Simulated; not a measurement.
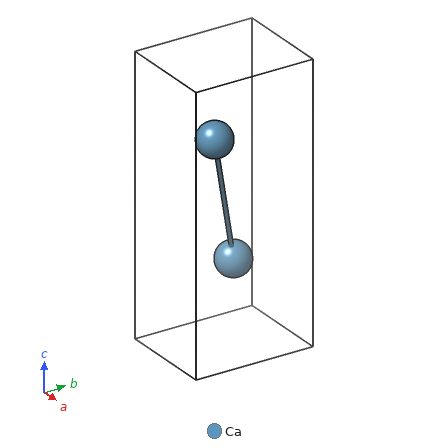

System: Ca, space group P6_3/mmc (No. 194). The picture shows the conventional cell.

Structure:
```yaml
crystal:
  lattice:
    - [3.98000, 0.00000, 0.00000]
    - [-1.99000, 3.44678, 0.00000]
    - [0.00000, 0.00000, 6.52000]
  atoms:
    - { symbol: Ca, position: [0.66667, 0.33333, 0.75000] }
    - { symbol: Ca, position: [0.33333, 0.66667, 0.25000] }
```

How it was computed, with an electronic-structure code: all-electron LAPW DFT, no spin polarisation; energies at scaled volumes of the given cell, shape and fractions fixed, counted from the fit's minimum, third-order Birch-Murnaghan fit. Level: PBE.

k mesh 8×8×4; occupations Fermi–Dirac; smearing width 0.05 eV; potentials all electron LAPW, scalar relativistic; program settings basis error eV/atom 0.0005.

Describe the result: the energy and pressure against volume. The volume takes the values 42.04, 42.93, 43.83, 44.72, 45.62, 46.51, 47.40 Å³/atom.

A third-order Birch–Murnaghan fit gives V0 = 42.42 Å³/atom, B0 = 17.6 GPa and B′ = 3.5. The energy rises from 0.20 meV/atom at volume 42.04 Å³/atom to 27.16 meV/atom at 47.40 Å³/atom. The pressure falls from 0.16 GPa at volume 42.04 Å³/atom to −1.61 GPa at 47.40 Å³/atom, and changes sign near 42.42 Å³/atom.

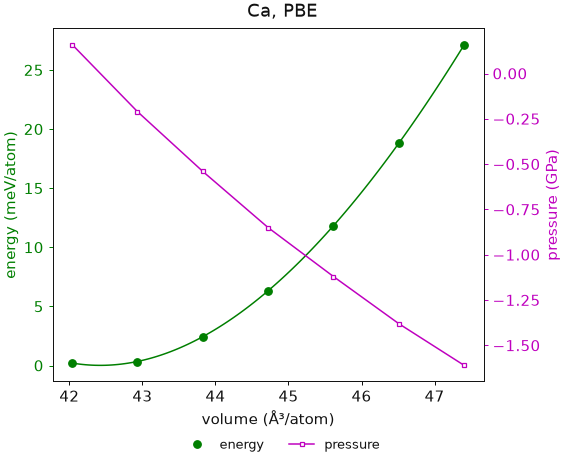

Limits of the calculation: the atomic fractions, and in a volume scan the shape, are frozen while scaling, which makes layered, chain and framework solids too stiff.

The PBE equation of state behind this (2 atoms in its input) needed 54 s (wall time) on one thread of Intel Xeon at 2.5 GHz (Skylake/Cascade Lake). The host was shared, so the time is rough. The program was a development build.
